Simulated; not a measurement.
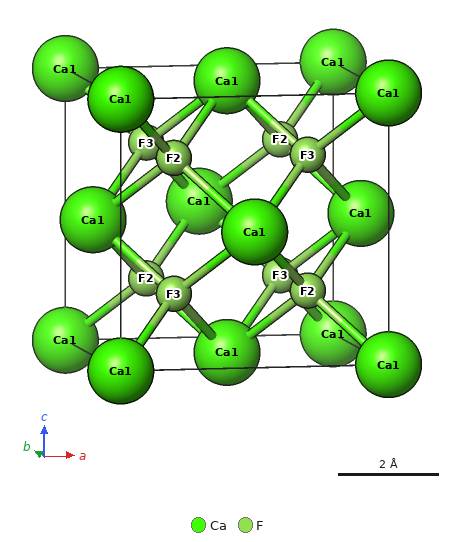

**Figure 1.** The structure (ball-and-stick view of the cell 4 times as large as that of the calculation, set on its symmetry axes, seen slightly off an axis; atoms are numbered from 1 in the order of the input).

**CaF₂: single-point calculation**

CaF₂ (3 atoms in the cell), computed with DFT LDA, scalar-relativistic, plane waves, PAW, no spin polarisation.

The structure derives from a Materials Project entry. Figures and captions count atoms from 1; the log counts them from 0 in places.

## Input
```yaml
crystal:
  lattice:
    - [0.0, 2.75802597, 2.75802597]
    - [2.75802597, 0.0, 2.75802597]
    - [2.75802597, 2.75802597, 0.0]
  atoms:
    - { symbol: Ca, position: [0.0, 0.0, 0.0] }
    - { symbol: F, position: [0.75, 0.75, 0.75] }
    - { symbol: F, position: [0.25, 0.25, 0.25] }
basis:
  ecutwfc: 420
kpoints:
  mp_grid: { grid: [6, 6, 6] }
hamiltonian:
  xc: lda
scf:
  occupations: { method: gaussian, width: 0.1 }
output:
  forces: true
  stress: true
  eigenvalues: true
```

Launched with:
```bash
dft run input.yaml --threads 4 --pin off --max-ram 8192MiB --backend cpu --events-out ev --progress --plain --runs-dir out
```

## What the program printed
```
Engine: dft, x86_64-unknown-linux-gnu
Pseudopotentials: kind: paw
Pseudopotential: Ca, paw, valence charge 10, recommended cutoff 420 eV (normal), Ca.paw
Pseudopotential: F, paw, valence charge 7, recommended cutoff 420 eV (normal), F.paw
Functional definition: SPW92
  exchange = slater_x
  correlation = pw_c
Crystal: 3 atoms, lattice volume = 41.959 Å³
Basis set: ecut = 420 eV, 869 PW (Γ)
Bands: 16, of which v1, the nominal top of the filled ones, is band 12 counted from 1 (11 counted from 0)
Symmetry: 48 space group operations
Space group: Fm-3m (ITA 225), of the structure as read, at distance tolerance 3.5e-5 Å
k-points: 16 of 216
Non-local potential: Ca, projectors of the file, l = 0: 3, l = 1: 2, l = 2: 2
Non-local potential: F, projectors of the file, l = 0: 2, l = 1: 2, l = 2: 1
PAW form: soft (Blöchl's): semilocal exchange-correlation on the pseudo side does not see the compensation charge
PAW frozen core: Ca, regenerated for the run's functional, and the local potential with it (the file was generated under x = pbe(κ = 0.804, μ = 0.2195149727645171), c = pbe(β = 0.06672455060314922))
PAW frozen core: F, regenerated for the run's functional, and the local potential with it (the file was generated under x = pbe(κ = 0.804, μ = 0.2195149727645171), c = pbe(β = 0.06672455060314922))
PAW one-centre angular grid: Ca, 110 points (default); XC on 64 Gauss nodes
PAW one-centre angular grid: F, 110 points (default); XC on 64 Gauss nodes
Initial density: superposition of atomic densities (neutral atoms: chi_scale 0, normalization atom), corrected by the library's trained network
Initial wavefunctions: pseudopotential atomic-orbital guess
Functional: x = slater, c = lda
SCF iter   1: F=—  HF=-3366.569704 eV  |F-HF|=—  |Δ(HF+E_count)|=         —  Δρ=1.96e-2  dr2=1.17e-1  ethr=1.77e-3  ⟨swp⟩=6.5  Hψ=1486  notcnv=0
preconditioner: auto → none  [insulator: Δε(μ)=6.463 eV  Ē_g=17.826 eV  σ=0.100 eV  W_gap=1.00  n_scr=14 (ndim 8)  ℏωp=26.9 eV  f_vac=0.129  D(μ)=0.00/eV (n_scr^D=0)  ε∞_Penn≈3.3]
SCF iter   2: F=—  HF=-3366.543326 eV  |F-HF|=—  |Δ(HF+E_count)|=   2.64e-2  Δρ=1.13e-2  dr2=2.69e-2  ethr=4.86e-4  ⟨swp⟩=2.0  Hψ=613  notcnv=0
SCF iter   3: F=—  HF=-3366.534910 eV  |F-HF|=—  |Δ(HF+E_count)|=   8.42e-3  Δρ=1.95e-3  dr2=7.77e-4  ethr=1.12e-4  ⟨swp⟩=2.0  Hψ=424  notcnv=0
SCF iter   4: F=—  HF=-3366.534655 eV  |F-HF|=—  |Δ(HF+E_count)|=   2.55e-4  Δρ=4.06e-4  dr2=1.88e-5  ethr=3.24e-6  ⟨swp⟩=2.0  Hψ=430  notcnv=0
SCF iter   5: F=—  HF=-3366.534650 eV  |F-HF|=—  |Δ(HF+E_count)|=   5.28e-6  Δρ=2.92e-5  dr2=1.23e-7  ethr=7.82e-8  ⟨swp⟩=2.1  Hψ=365  notcnv=0
SCF iter   6: F=-3366.534650 eV  HF=-3366.534650 eV  |F-HF|=2.28e-9  |Δ(HF+E_count)|=   7.12e-9  Δρ=2.97e-6  dr2=2.63e-9  ethr=4.17e-10  ⟨swp⟩=5.0  Hψ=1139  notcnv=0
SCF 1 converged in 6 iterations: F = -3366.534650 eV  dr2 = 2.63e-9
  greatest PAW one-centre occupation: 0.996 electrons in one spin orbital (limit 2), on the Ca atom at site 0 (counted from 0), in its partial waves of l = 0
SCF converged after 6 iterations
Free energy (F): -3366.534650 eV
Harris-Foulkes:  -3366.534650 eV  (|F-HF|=2.28e-9)
Internal energy: -3366.534650 eV  (E = F + TS)
E sigma→0 (E₀):  -3366.534650 eV
Fermi energy:    5.988607 eV
--- Per-component energies (eV) ---
  E_band       = -200.219487
  E_kinetic    = 687.858412
  E_local      = -1811.258283  (includes V_loc(G=0)·N_el)
  E_nonlocal   = 217.885441
  E_hartree    = 639.196028
  E_xc         = -292.272277
  E_vxc        = -373.343056  (∫ρ·V_xc dr)
  E_paw        = -1191.072902  (= ΣΔE_a)
  E_vpaw       = -199.756680  (= ΣTr[D̂ρ^β])
  E_aug_tail   = 0.003989  (compensation charges beyond the density's cutoff)
  E_ewald      = -1617.384727
  E_core_change = 0.509669  (= ΣΔE_core)
  E_smearing   = -0.000000  (= −TS)
  E_closure    = 0.000000  (closes the sum)
  Σ components = -3366.534650   (vs F -3366.534650, Δ=0.00e0)
--- Forces (eV/Å), atoms counted from 1 ---
  atom   1  Ca    -0.00000000     0.00000000    -0.00000000
  atom   2  F     -0.00000000     0.00000000    -0.00000000
  atom   3  F      0.00000000    -0.00000000     0.00000000
  max |Σ_I F_I| component: 5.78e-18 eV/Å
--- Stress (GPa, compression-positive) ---
       -8.392097       0.000000       0.000000
       -0.000000      -8.392097       0.000000
        0.000000      -0.000000      -8.392097
  P = ⅓ Tr σ = -8.3921 GPa (-83.921 kbar)
--- Band table (eV; the first three rows and the last of 16) ---
  k-point 0: bands = ["-33.0472", "-16.8619", "-16.0927", "-14.2332", "-14.2332", "-14.2332", "0.5404", "0.5404", "0.5404", "2.3544", "2.3544", "2.3544", "9.3648", "11.5445", "11.5445", "13.5750"]
  k-point 1: bands = ["-33.0395", "-16.9325", "-16.1650", "-14.2432", "-14.2432", "-14.1063", "0.6597", "0.6597", "0.7491", "2.0510", "2.2329", "2.2329", "10.0378", "11.5958", "11.5958", "13.3401"]
  k-point 2: bands = ["-33.0241", "-17.0104", "-16.3753", "-14.2630", "-14.2630", "-13.8434", "0.9376", "0.9376", "1.1477", "1.5597", "1.9597", "1.9597", "11.3030", "11.6986", "11.6986", "13.0742"]
  k-point 15: bands = ["-33.0063", "-17.0521", "-16.6511", "-14.3339", "-14.0807", "-13.6981", "0.1647", "0.7009", "1.2664", "1.9063", "2.3118", "2.5503", "10.6422", "12.0507", "12.2248", "12.6197"]
```

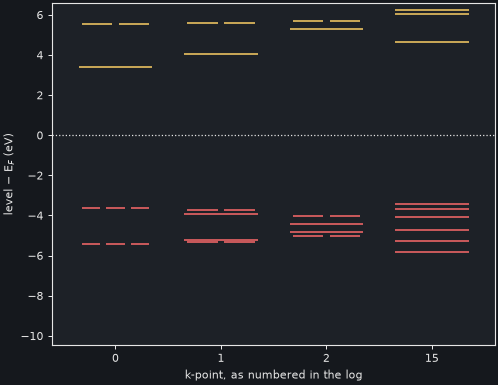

**Figure 2.** Kohn–Sham levels near the Fermi level (dotted) at the few k-points that the log prints; levels within 0.02 eV of each other stand side by side. Among these points the highest filled and lowest empty levels are 6.81 eV apart; the gap on the full mesh, 6.75 eV, has an edge at a point that isn't printed.

## Results in brief

| quantity | value |
| --- | --- |
| outcome | converged |
| space group (tolerance 0.01 Å) | Fm-3m (225) |
| electrons treated | 24 |
| free energy | −3366.5346 eV |
| Fermi energy | 5.989 eV |
| gap on the k-point mesh | 6.75 eV |
| pressure | −8.39 GPa |
| largest force (length of the vector) | under 0.001 eV/Å |
| hardware | 4 threads of AMD EPYC (Zen 3), 189 GiB of memory available, shared host |
| wall time | 0.69 s (CPU time 1.5 s) |
| peak memory | 0.3 GiB |

The cell is under a tension of 8.4 GPa at this level, so it is not at its equilibrium volume.
